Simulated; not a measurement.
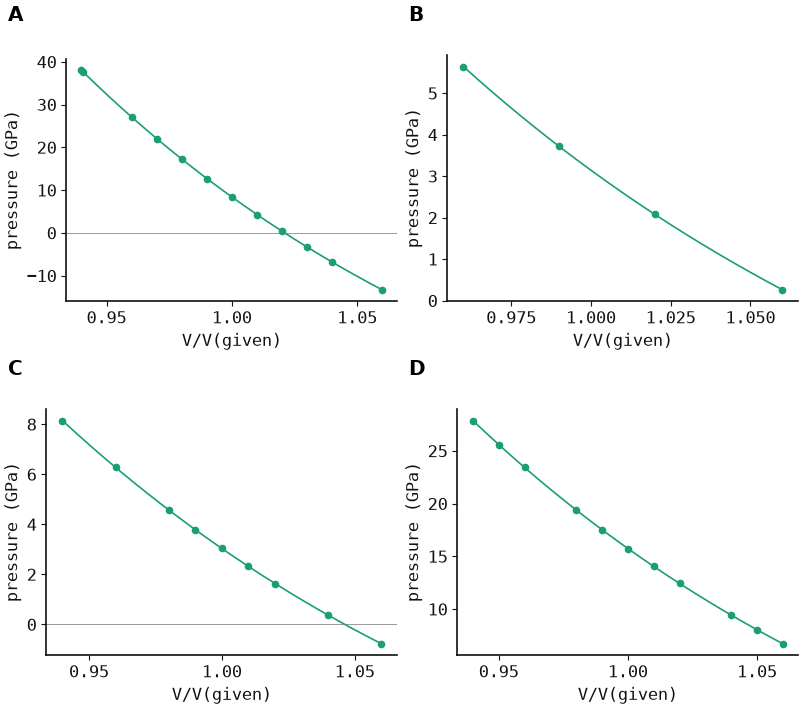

Each panel shows the pressure against V/V(given) for one of these solids: Sb, P6_3/mmc (No. 194), 26.2 Å³/atom; Si, Imma (No. 74), 13.6 Å³/atom; Te, P3_121 (No. 152), 34.0 Å³/atom; WC, P-6m2 (No. 187), 10.3 Å³/atom.

How it was computed, with an electronic-structure code: periodic Kohn-Sham DFT of a crystal at fixed atoms, scaled to the stated factor times the given cell; pressure positive in compression, energy less spherical unpolarised free atoms. Level: PBE.

Q: Which panel belongs to which solid?

A: A is WC (pressure from −13.3 GPa to 38.0 GPa); B is Te (pressure from 0.262 GPa to 5.640 GPa); C is Sb (pressure from −0.775 GPa to 8.146 GPa); D is Si (pressure from 6.7 GPa to 27.9 GPa).

For Sb, limits of the calculation: field gradient without spin-orbit coupling on heavy atoms; no gap: field gradients move with the k mesh; no spin-orbit coupling on heavy atoms; the atomic fractions, and in a volume scan the shape, are frozen while scaling, which makes layered, chain and framework solids too stiff.

For Si, limits of the calculation: no gap: field gradients move with the k mesh; the volumes run don't bracket the minimum of the energy, so any equilibrium value is extrapolated; the atomic fractions, and in a volume scan the shape, are frozen while scaling, which makes layered, chain and framework solids too stiff.

For Te, limits of the calculation: field gradient without spin-orbit coupling on heavy atoms; no spin-orbit coupling on heavy atoms; small gap, it may come from the mesh; the volumes run don't bracket the minimum of the energy, so any equilibrium value is extrapolated; the atomic fractions, and in a volume scan the shape, are frozen while scaling, which makes layered, chain and framework solids too stiff.

For WC, limits of the calculation: field gradient without spin-orbit coupling on heavy atoms; no gap: field gradients move with the k mesh; no spin-orbit coupling on heavy atoms; the atomic fractions, and in a volume scan the shape, are frozen while scaling, which makes layered, chain and framework solids too stiff.

Run times: 36 timed runs behind this (inputs of 2 to 3 atoms) took 2.9 to 26 s of wall time each (median 7.1 s), on one thread of various AMD EPYC, Arm Neoverse and Intel Xeon processors. Launch command of the longest: `dft run input.yaml --threads 1 --pin off --max-ram 2048MiB --backend cpu --events-out ev --progress --plain --runs-dir out`. The hosts were shared, and the program was a development build.
